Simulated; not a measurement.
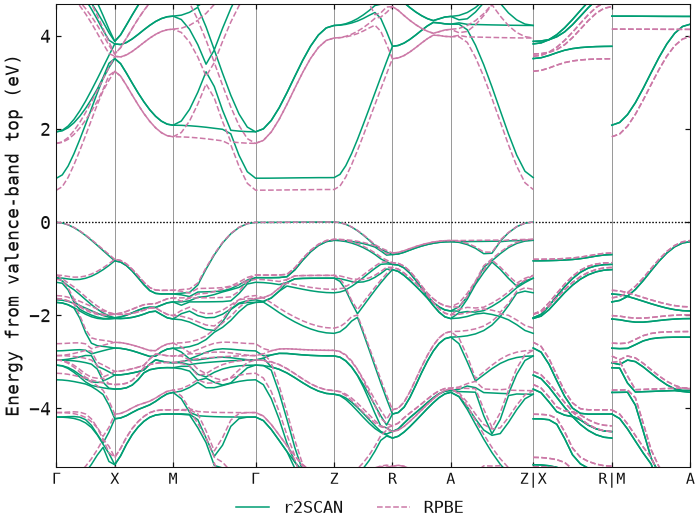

Band structures of WO₃, space group P4/nmm, 8 atoms in the cell (a = 5.303 Å, c = 3.935 Å (tetragonal axes)), by two methods on the same cell. Each is counted from its own valence-band top.

Q: How do the methods compare?

A: r2SCAN gives a gap of 0.94 eV along the path and RPBE gives a gap of 0.68 eV along the path. Over the top 3 filled bands the two differ by 0.04 eV on average.

Settings. r2SCAN: built-in PAW, no spin polarisation, no spin-orbit coupling, 4×4×5 k mesh, 500 eV cutoff, Fermi-Dirac smearing of 0.05 eV. RPBE: built-in PAW, no spin polarisation, no spin-orbit coupling, 4×4×5 k mesh, 420 eV cutoff, Fermi-Dirac smearing of 0.05 eV.

The cell is at 11 GPa in RPBE and 2 GPa in r2SCAN. The cell was measured hot, at 1200 K. Spin-orbit coupling is left out, which matters for W. The PAW data sets were made with another functional. LDA, GGA and most meta-GGA functionals understate gaps. The usual form of WO3 is monoclinic.

Wall time of the runs with 8 atoms in the input: RPBE band structure, 4.5 s; r2SCAN band structure, 12 s. They ran on 4 threads of Arm Neoverse V2. Each time covers all that its run computed. The hosts were shared, and the program was a development build.
